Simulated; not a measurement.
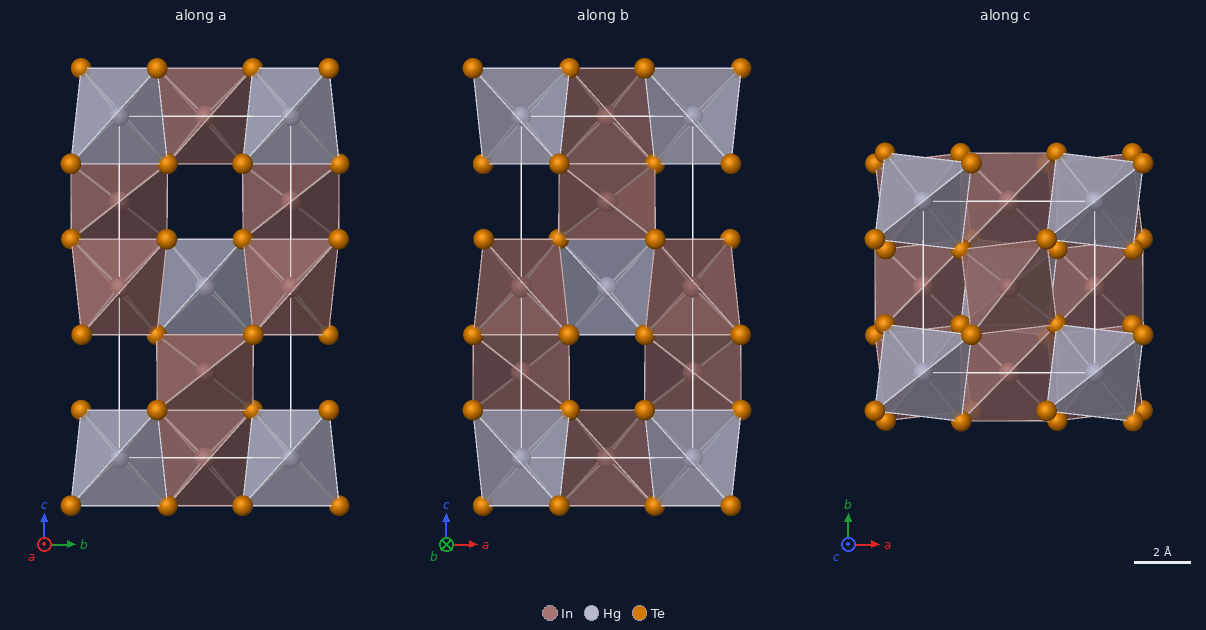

An orthographic polyhedral view of the structure, along the a axis, along the b axis and along the c axis. The lines enclose the conventional unit cell; boundary atoms appear with their images. Some atoms of the next cells are drawn as well.

Lattice: a = 6.231 Å, b = 6.231 Å, c = 12.405 Å, α = 90.00°, β = 90.00°, γ = 90.00°.

The composition is In$_{2}$HgTe$_{4}$.

### Identify the Bravais lattice.

Body-centred tetragonal.

### Which of the 230 space groups is it?

I-4 (No. 82), with In on 2c, In on 2b, Hg on 2a and Te on 8g.

### What is the topology of the bonding, in broad terms?

The bonds build a three-dimensional framework.

The model was built from a structure as deposited in the Crystallography Open Database. The final geometry of a relaxation with the program, DFT PBEsol, scalar-relativistic, plane waves, PAW is shown.

Time and hardware: a run of the PBEsol cell relaxation behind this (7 atoms in its input) took 2.8 min of wall time on 2 threads of Arm Neoverse V1, with a peak memory of 1.2 GiB. The host was shared, so the time is rough. The program was a development build.
